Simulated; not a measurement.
# Calculations on AlRu

Part 1: Relaxation

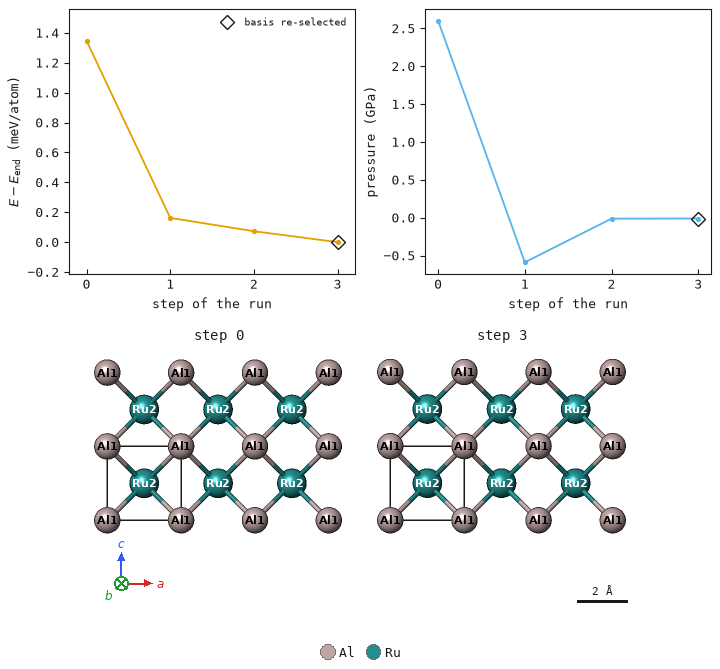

First and last geometry of a relaxation of crystalline AlRu (set up in Pm-3m), with the history of the run. The picture is a ball-and-stick view of the cell of the calculation, repeated 3 × 1 × 2 with one cell outlined, seen along the b axis.

Computed with an electronic-structure code, DFT PBE, scalar-relativistic, plane waves, PAW. Settings: plane-wave cutoff 420 eV; k-point mesh 14 × 14 × 14; occupations gaussian; smearing width 0.1 eV; no spin polarisation; cell and atoms relaxed; force threshold 0.005 eV/Å; at most 80 steps.

Did the run converge, and what did it change?

Answer. It converged. Over 2 accepted moves (3 points after the start) the energy falls by 1.3 meV per atom. All forces vanish by symmetry, so only the cell relaxes. The pressure goes from 2.60 to −0.01 GPa. At 1 point the geometry stayed and the basis and grid were re-selected for the new cell (energy shift of 0.1 meV per atom at most each time). No atom moves by more than 0.005 Å relative to the cell. The volume changes by +1.3 %, with a = b = c 2.992 → 3.004 Å (+0.4 %). Near-neighbour distances that change, for instance: Al1–Ru2 2.591 → 2.602 Å. The space group stays Pm-3m (No. 221).

Part 2: Scan

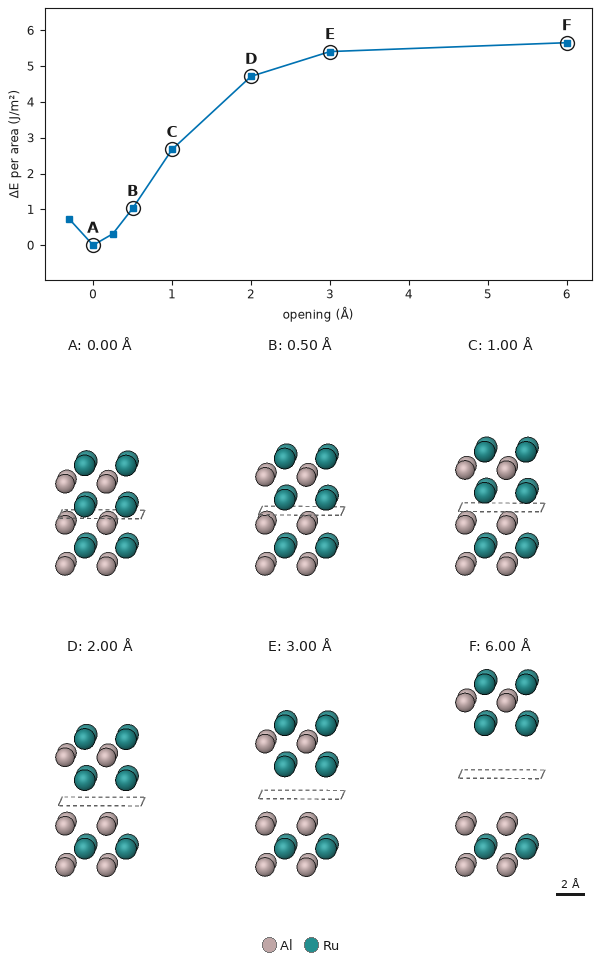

Crystalline AlRu (Pm-3m): the crystal is pulled apart rigidly along the normal of the (1 0 0) plane of the conventional cell, at a cut between a plane of Al below and one of Ru above, 1.50 Å apart. One cut stands in each cell, which starts 9.0 Å high; nothing is relaxed, and the dashed outline marks the cut. The lettered frames are marked on the plot. A spheres-only model of the layers on both sides of the cut, seen from the side, nearly along the cut plane.

Computed with DFT PBE, scalar-relativistic, plane waves, PAW. Set-up: plane-wave cutoff 420 eV; k-point mesh 20 × 20 × 7; occupations gaussian; smearing width 0.15 eV; no spin polarisation. Energies (free energies at the smearing named) are counted from the relaxed crystal.

Read off the main features of the energy profile.

At the widest opening, 6.00 Å, the energy has risen by 5.66 J/m², where the curve has levelled off: this is the ideal work of separation, the sum of the two unrelaxed surface energies of a slab 9.0 Å thick. The steepest rise lies between 0.50 Å and 1.00 Å, with a mean traction of about 33 GPa. Pressing the cut together by 0.30 Å costs 0.73 J/m².

The computed points:

```csv
opening (Å),ΔE per area (J/m²)
−0.30,0.73
0.00,0.00
0.25,0.32
0.50,1.03
1.00,2.67
2.00,4.72
3.00,5.41
6.00,5.66
```

Part 3: Scan

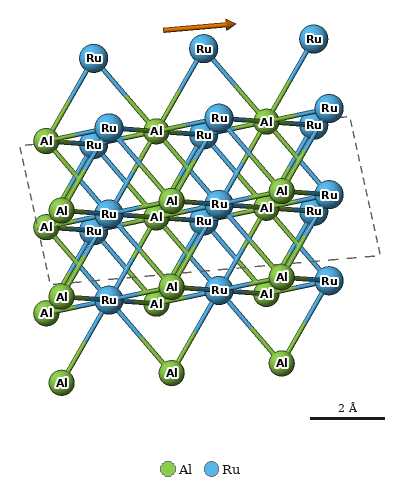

Energy scan for a crystal of AlRu (Pm-3m), in which the crystal above a cut along the (1 0 0) plane of the conventional cell (between a plane of Al below and one of Ru above, 1.50 Å apart) is slid rigidly by fractions of an in-plane lattice vector 3.00 Å long (a generalised stacking fault). One cut stands in each cell, which starts 9.0 Å high; nothing is relaxed, and the dashed outline marks the cut, the arrow on top the direction of slip. The picture shows the perfect crystal around the cut (dashed). A ball-and-stick model of the layers on both sides of the cut, seen obliquely from above.

All numbers below come from DFT PBE, scalar-relativistic, plane waves, PAW. (plane-wave cutoff 420 eV; k-point mesh 20 × 20 × 7; occupations gaussian; smearing width 0.15 eV; no spin polarisation). Energies (free energies at the smearing named) are counted from the relaxed crystal.

```
CELL_PARAMETERS angstrom
0.00000 -3.00408 0.00000
0.00000 0.00000 -3.00408
9.01225 0.00000 0.00000
ATOMIC_POSITIONS crystal
Al 0.00000 0.00000 0.33333
Al 0.00000 0.00000 0.66667
Al 0.00000 0.00000 0.00000
Ru 0.50000 0.50000 0.16667
Ru 0.50000 0.50000 0.50000
Ru 0.50000 0.50000 0.83333
```

Predict the energy profile (the slip: 0.00, 0.10, 0.20, 0.40, 0.60, 0.80, 1.00).

```
slip (fraction of the lattice vector)  γ (mJ/m²)
                                 0.00          0
                                 0.10        332
                                 0.20       1237
                                 0.40       3416
                                 0.60       3416
                                 0.80       1237
                                 1.00          0
```

Points that are alike by symmetry were computed once.

The curve starts and ends at zero, since a full lattice vector restores the crystal. Its highest computed point is 3416 mJ/m² at slip 0.40 and 0.60. The points are too sparse to place its extrema closely. Relaxation across the fault would lower the values.

As a plot (hollow markers are points alike by symmetry):

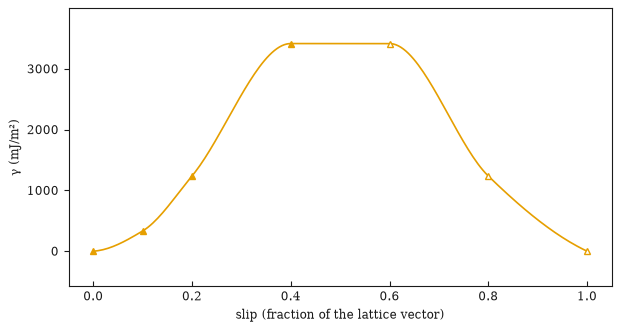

Wall time of the runs, where recorded: PBE cell relaxation (2 atoms), 7 s on one thread of Intel Xeon 6975P-C (Granite Rapids); PBE single point (11 runs, 6 atoms), 18 to 74 s each on 2 threads of Arm Neoverse V2. Launch command of the longest: `dft run input.yaml --threads 2 --pin off --max-ram 5120MiB --backend cpu --events-out ev --progress --plain --runs-dir out`. The times give a sense of scale, and aren't a controlled comparison. The hosts were shared, and the program was a development build.
